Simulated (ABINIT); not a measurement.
Run report: AgB₂, positron calculation (part 2 of 2)

AgB₂ (P6/mmm, 3 atoms in the cell); Kohn-Sham DFT of a periodic cell, LDA, JTH PAW LDA v2.0, no spin polarisation (ABINIT 10.8.3); cutoff 353.75 eV, 7×7×6 k-mesh, fermi-dirac of 0.05 eV. The structure derives from an entry of the Crystallography Open Database. Some settings of this run were made unusual or wrong on purpose. The geometry was changed: volume scaled by 0.96.

Geometry of the input (Å; fractional positions):
```
2.9595  0.0000  0.0000
-1.4797  2.5630  0.0000
0.0000  0.0000  3.1962
Ag 0.0000  0.0000  0.0000
B  0.6667  0.3333  0.5000
B  0.3333  0.6667  0.5000
```

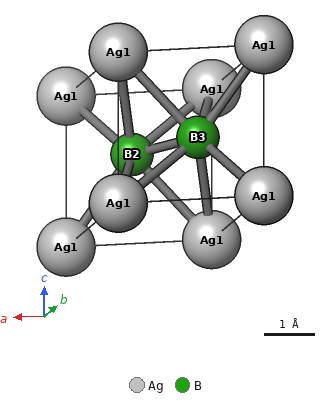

Fig. 1: The structure as given in the input (ball-and-stick view of the cell of the calculation, seen at an oblique angle; atoms are numbered from 1 in the order of the input). An atom can appear more than once, as a periodic image.

Output, continued:
```
 cartesian forces (eV/Angstrom) at end:
    1      0.00000000000000     0.00000000000000    -0.00000000000000
    2      0.00000000000000     0.00000000000000    -0.00000000000000
    3     -0.00000000000000    -0.00000000000000    -0.00000000000000
 frms,max,avg= 9.7259187E-29 2.0631789E-28   0.000E+00  0.000E+00  0.000E+00 e/A
 length scales=  1.000000000000  1.000000000000  1.000000000000 bohr
              =  0.529177210544  0.529177210544  0.529177210544 angstroms
 Fermi (or HOMO) energy (hartree) =   0.31672   Average Vxc (hartree)=  -0.50609
 Eigenvalues (hartree) for nkpt=  32  k points:
 kpt#   1, nband= 13, wtk=  0.00340, kpt=  0.0000  0.0000  0.0000 (reduced coord)
  -0.22733    0.03500    0.05705    0.05705    0.11799    0.11799    0.18759    0.35591
   0.35591    0.52465    0.52465    0.53314    0.59600
      occupation numbers for kpt#   1
   2.00000    2.00000    2.00000    2.00000    2.00000    2.00000    2.00000    0.00000
   0.00000    0.00000    0.00000    0.00000    0.00000
 prteigrs : prtvol=0 or 1, do not print more k-points.

--- !EnergyTerms
iteration_state     : {dtset: 1, }
comment             : Components of total free energy in Hartree
kinetic             :  1.39145135463933E+01
hartree             :  5.60990069168246E+00
xc                  : -1.46193070625493E+01
Ewald energy        : -4.54943682239779E+01
psp_core            :  4.97235223328113E+00
local_psp           : -1.44278972765354E+01
PAW spherical_terms :  6.05152080123195E+00
internal            : -4.39932852904738E+01
'-kT*entropy'       : -4.53445747875758E-04
total_energy        : -4.39937387362216E+01
total_energy_eV     : -1.19713061715610E+03
...

--- !EnergyTermsDC
iteration_state     : {dtset: 1, }
comment             : '"Double-counting" decomposition of free energy'
band_energy         :  1.50488846802575E+00
Ewald energy        : -4.54943682239779E+01
psp_core            :  4.97235223328113E+00
xc_dc               : -1.31726749866503E+01
PAW spherical_terms :  8.19651862163507E+00
internal            : -4.39932838876862E+01
'-kT*entropy'       : -4.53445747875758E-04
total_energy_dc     : -4.39937373334341E+01
total_energy_dc_eV  : -1.19713057898431E+03
...

--- !EnergyTermsWithPAWCore
iteration_state     : {dtset: 1, }
comment             : 'Components of total free energy, including PAW core contributions'
Total energy        : -5.36041725689736E+03
Total energy DC     : -5.36041725549457E+03
Total energy (eV)   : -1.45864384417056E+05
Total energy DC (eV): -1.45864384378884E+05
...

 Cartesian components of stress tensor (hartree/bohr^3)
  sigma(1 1)= -1.58343050E-03  sigma(3 2)=  0.00000000E+00
  sigma(2 2)= -1.58343050E-03  sigma(3 1)=  0.00000000E+00
  sigma(3 3)= -2.58667059E-03  sigma(2 1)=  0.00000000E+00

-Cartesian components of stress tensor (GPa)         [Pressure=  5.6425E+01 GPa]
- sigma(1 1)= -4.65861338E+01  sigma(3 2)=  0.00000000E+00
- sigma(2 2)= -4.65861338E+01  sigma(3 1)=  0.00000000E+00
- sigma(3 3)= -7.61024761E+01  sigma(2 1)=  0.00000000E+00

================================================================================
== DATASET  2 ==================================================================

--- !DatasetInfo
iteration_state: {dtset: 2, }
dimensions: {natom: 3, nkpt: 1, mband: 8, nsppol: 1, nspinor: 1, nspden: 1, mpw: 182, }
cutoff_energies: {ecut:  13.0, pawecutdg:  26.0, }
electrons: {nelect:   1.00000000E+00, charge:   0.00000000E+00, occopt:   1.00000000E+00, tsmear:   1.00000000E-02, }
meta: {optdriver: 0, ionmov: 0, optcell: 0, iscf: 17, paral_kgb: 0, }
...

 mkfilename : getden/=0, take file _DEN from output of DATASET   1.

 Exchange-correlation functional for the present dataset will be:
  LDA: Perdew-Wang 92 LSD fit to Ceperley-Alder data - ixc=7
  J.P.Perdew and Y.Wang, PRB 45, 13244 (1992)

 Real(R)+Recip(G) space primitive vectors, cartesian coordinates (Bohr,Bohr^-1):
 R(1)=  5.5925585  0.0000000  0.0000000  G(1)=  0.1788090  0.1032354  0.0000000
 R(2)= -2.7962792  4.8432977  0.0000000  G(2)=  0.0000000  0.2064709  0.0000000
 R(3)=  0.0000000  0.0000000  6.0399631  G(3)=  0.0000000  0.0000000  0.1655639
 Unit cell volume ucvol=  1.6360101E+02 bohr^3
 Angles (23,13,12)=  9.00000000E+01  9.00000000E+01  1.20000000E+02 degrees

 Coarse grid specifications (used for wave-functions):

 getcut: wavevector=  0.0000  0.0000  0.0000  ngfft=  20  20  20
         ecut(hartree)=     13.000   => boxcut(ratio)=   2.04014

 Fine grid specifications (used for densities):

 getcut: wavevector=  0.0000  0.0000  0.0000  ngfft=  27  27  30
         ecut(hartree)=     26.000   => boxcut(ratio)=   2.02740

--- Pseudopotential description ------------------------------------------------
- pspini: atom type   1  psp file is ./Ag.LDA_PW-JTH.xml
 Pseudopotential format is: paw10
 basis_size (lnmax)=  6 (lmn_size= 18), orbitals=   0   0   1   1   2   2
 Spheres core radius: rc_sph= 2.51516130
 Shapefunction is BESSEL type: shapef(r,l)=aa(1,l)*jl(q(1,l)*r)+aa(2,l)*jl(q(2,l)*r)
 Radius for shape functions =  2.20290272
 Compensation charge density is not taken into account in XC energy/potential

- pspini: atom type   2  psp file is ./B.LDA_PW-JTH.xml
 Pseudopotential format is: paw10
 basis_size (lnmax)=  4 (lmn_size=  8), orbitals=   0   0   1   1
 Spheres core radius: rc_sph= 1.70616958
 Shapefunction is SIN type: shapef(r)=[sin(pi*r/rshp)/(pi*r/rshp)]**2
 Radius for shape functions =  1.40269776
 Compensation charge density is not taken into account in XC energy/potential

--------------------------------------------------------------------------------

================================================================================

--- !BeginCycle
iteration_state: {dtset: 2, }
solver: {iscf: 17, nstep: 75, nline: 10, wfoptalg: 10, }
tolerances: {toldfe: 1.00E-07, }
...

     iter   Etot(hartree)      deltaE(h)  residm     nres2
 ETOT  1  -44.082341195386    -4.408E+01 1.017E-01 4.396E-01
 ETOT  2  -44.082636430547    -2.952E-04 3.557E-06 9.785E-02
 ETOT  3  -44.082636430806    -2.589E-10 8.755E-10 1.269E-03
 ETOT  4  -44.082636430805     4.334E-13 2.115E-13 5.374E-05

 At SCF step    4, etot is converged :
  for the second time, diff in etot=  4.334E-13 < toldfe=  1.000E-07

--- !ResultsGS
iteration_state: {dtset: 2, }
comment   : Summary of ground state results
lattice_vectors:
- [  5.5925585,   0.0000000,   0.0000000, ]
- [ -2.7962792,   4.8432977,   0.0000000, ]
- [  0.0000000,   0.0000000,   6.0399631, ]
lattice_lengths: [   5.59256,    5.59256,    6.03996, ]
lattice_angles: [ 90.000,  90.000, 120.000, ] # degrees, (23, 13, 12)
lattice_volume:   1.6360101E+02
convergence: {deltae:  4.334E-13, res2:  5.374E-05, residm:  2.115E-13, diffor:  0.000E+00, }
etotal    :  -4.40826364E+01
entropy   :   0.00000000E+00
fermie    :  -8.88990974E-02
cartesian_stress_tensor: null
pressure_GPa: null
xred      :
- [  0.0000E+00,   0.0000E+00,   0.0000E+00, Ag]
- [  6.6667E-01,   3.3333E-01,   5.0000E-01,  B]
- [  3.3333E-01,   6.6667E-01,   5.0000E-01,  B]
cartesian_forces: null
force_length_stats: {min: null, max: null, mean: null, }
...

 Integrated electronic density in atomic spheres:
 ------------------------------------------------
 Atom  Sphere_radius  Integrated_density
    1        2.51516          0.24569213
    2        1.70617          0.08117529
    3        1.70617          0.08117529

--------------------------------------------------------------------------------
 Results for electron-positron annihilation:

2 computations of positron lifetime have been performed (with different enhancement factors).

########## Lifetime computation 1

 # Zero-positron density limit of Arponen and Pajanne provided by Boronski & Nieminen
   Ref.: Boronski and R.M. Nieminen, Phys. Rev. B 34, 3820 (1986)
 # Enhancement factor of Boronski & Nieminen
   Ref.: Boronski and R.M. Nieminen, Phys. Rev. B 34, 3820 (1986)

 Positron lifetime                         (ps)   =  9.47783255E+01
 Positron lifetime with IPM for core elec. (ps)   =  9.88117617E+01
 Annihilation rate                         (ns-1) =  1.05509355E+01
 Annihilation rate with IPM for core elec. (ns-1) =  1.01202527E+01

 Annihilation rate core/valence decomposition:
   Core    contribution to ann.rate          (ns-1) =  2.24564229E+00
   Valence contribution to ann.rate          (ns-1) =  8.30529322E+00
   Core    contribution to ann.rate with IPM (ns-1) =  1.73452695E+00
   Valence contribution to ann.rate with IPM (ns-1) =  8.38572577E+00

 Annihilation rate PAW decomposition:
   Plane-wave contribution to ann.rate          (ns-1) =  9.28990509E+00
   Plane-wave valence contribution to ann.rate  (ns-1) =  8.22665796E+00
   On-site core contribution to ann.rate        (ns-1) =  1.18239516E+00
   On-site valence contribution to ann.rate     (ns-1) =  7.86352668E-02
   Plane-wave contribution to ann.rate with IPM (ns-1) =  8.88982373E+00
   Plane-wave core contrb. to ann.rate with IPM (ns-1) =  5.95088446E-01

########## Lifetime computation 2

 # Zero-positron density limit of Arponen and Pajanne provided by Boronski & Nieminen
   Ref.: Boronski and R.M. Nieminen, Phys. Rev. B 34, 3820 (1986)
 # Enhancement factor of Boronski & Nieminen IN THE RPA LIMIT
   Ref.: Boronski and R.M. Nieminen, Phys. Rev. B 34, 3820 (1986)

 Positron lifetime                         (ps)   =  8.94561599E+01
 Positron lifetime with IPM for core elec. (ps)   =  9.30295048E+01
 Annihilation rate                         (ns-1) =  1.11786600E+01
 Annihilation rate with IPM for core elec. (ns-1) =  1.07492779E+01

 Annihilation rate core/valence decomposition:
   Core    contribution to ann.rate          (ns-1) =  2.25301719E+00
   Valence contribution to ann.rate          (ns-1) =  8.92564284E+00
   Core    contribution to ann.rate with IPM (ns-1) =  1.73452695E+00
   Valence contribution to ann.rate with IPM (ns-1) =  9.01475095E+00

 Annihilation rate PAW decomposition:
   Plane-wave contribution to ann.rate          (ns-1) =  9.92065312E+00
   Plane-wave valence contribution to ann.rate  (ns-1) =  8.84965658E+00
   On-site core contribution to ann.rate        (ns-1) =  1.18202065E+00
   On-site valence contribution to ann.rate     (ns-1) =  7.59862655E-02
   Plane-wave contribution to ann.rate with IPM (ns-1) =  9.52209424E+00
   Plane-wave core contrb. to ann.rate with IPM (ns-1) =  5.95088446E-01

      (*) IPM=Independent particle Model

================================================================================

 ----iterations are completed or convergence reached----

 Mean square residual over all n,k,spin=   47.205E-15; max=  21.152E-14
 reduced coordinates (array xred) for    3 atoms
       0.000000000000      0.000000000000      0.000000000000
       0.666666666667      0.333333333333      0.500000000000
       0.333333333333      0.666666666667      0.500000000000
 rms dE/dt=  0.0000E+00; max dE/dt=  0.0000E+00; dE/dt below (all hartree)
    1       0.000000000000      0.000000000000      0.000000000000
    2       0.000000000000      0.000000000000      0.000000000000
    3       0.000000000000      0.000000000000      0.000000000000

 cartesian coordinates (angstrom) at end:
    1      0.00000000000000     0.00000000000000     0.00000000000000
    2      1.47972724460000     0.85432092300000     1.59810542415000
    3      0.00000000000000     1.70864184600000     1.59810542415000
 length scales=  1.000000000000  1.000000000000  1.000000000000 bohr
              =  0.529177210544  0.529177210544  0.529177210544 angstroms
 Fermi (or HOMO) energy (hartree) =  -0.08890   Average Vxc (hartree)=  -0.37804
 Eigenvalues (hartree) for nkpt=   1  k points:
 kpt#   1, nband=  8, wtk=  1.00000, kpt=  0.0000  0.0000  0.0000 (reduced coord)
  -0.08890    0.14072    0.38858    0.38858    0.38862    0.47682    0.65024    0.65024

--- !EnergyTerms
iteration_state     : {dtset: 2, }
comment             : Components of total free energy in Hartree
kinetic             :  3.38205146761725E-01
local_psp           : -4.74466732880538E-01
PAW spherical_terms :  1.31655334039412E-01
positronic          : -4.60625207939479E-03
electronic          : -4.39937373334341E+01
electron_positron_interaction: -8.61689511868595E-02
total_energy        : -4.40845125367003E+01
total_energy_eV     : -1.19960069810194E+03
...

--- !EnergyTermsDC
iteration_state     : {dtset: 2, }
comment             : '"Double-counting" decomposition of free energy'
band_energy         : -8.88990973670837E-02
PAW spherical_terms :  0.00000000000000E+00
electron_positron_dc:  8.61689511828971E-02
positronic          : -2.73014618418109E-03
electronic          : -4.39937373334341E+01
electron_positron_interaction: -8.61689511868595E-02
total_energy_dc     : -4.40826364308051E+01
total_energy_dc_eV  : -1.19954964665979E+03
...

== END DATASET(S) ==============================================================
================================================================================

 -outvars: echo values of variables after computation  --------
            acell      1.0000000000E+00  1.0000000000E+00  1.0000000000E+00 Bohr
           etotal1    -4.3993737333E+01
           etotal2    -4.4082636431E+01
            fcart1     2.0061220930E-30  1.1582351304E-30 -0.0000000000E+00
                       2.0061220930E-30  1.1582351304E-30 -0.0000000000E+00
                      -4.0122441860E-30 -2.3164702609E-30 -0.0000000000E+00
            fcart2     9.9999999999E+99  9.9999999999E+99  9.9999999999E+99
                       9.9999999999E+99  9.9999999999E+99  9.9999999999E+99
                       9.9999999999E+99  9.9999999999E+99  9.9999999999E+99
            rprim      5.5925584667E+00  0.0000000000E+00  0.0000000000E+00
                      -2.7962792333E+00  4.8432977043E+00  0.0000000000E+00
                       0.0000000000E+00  0.0000000000E+00  6.0399631439E+00
           strten1    -1.5834305026E-03 -1.5834305028E-03 -2.5866705876E-03
                       0.0000000000E+00  0.0000000000E+00  0.0000000000E+00
           strten2     9.9999999999E+99  9.9999999999E+99  9.9999999999E+99
                       9.9999999999E+99  9.9999999999E+99  9.9999999999E+99
           xangst      0.0000000000E+00  0.0000000000E+00  0.0000000000E+00
                       1.4797272446E+00  8.5432092300E-01  1.5981054241E+00
                       4.7510437057E-17  1.7086418460E+00  1.5981054241E+00
             xred      0.0000000000E+00  0.0000000000E+00  0.0000000000E+00
                       6.6666666667E-01  3.3333333333E-01  5.0000000000E-01
                       3.3333333333E-01  6.6666666667E-01  5.0000000000E-01
 Calculation completed.
```

Outcome:

```tsv
quantity	value
outcome	converged
space group (tolerance 0.01 Å)	P6/mmm (191)
electrons treated	17
free energy	−1197.1306 eV
positron lifetime (one of the program's estimates)	89.5 ps
Fermi energy	8.618 eV
gap on the k-point mesh	none (metallic)
pressure	56.42 GPa
largest force (length of the vector)	under 0.001 eV/Å
wall time	7 s
peak memory	0.07 GiB
```

Diagnosis:

Some settings of this run were drawn to be unusual or wrong (occopt2 set to 1 (from 2); nband2 set to 8 (from 1); occ2 removed). It converged; results that depend on the unusual settings are not reference values. Points of doubt noted for this run: PAW basis incomplete for positron.

Hardware used: one thread of Arm Neoverse V1. The host was shared with other jobs.
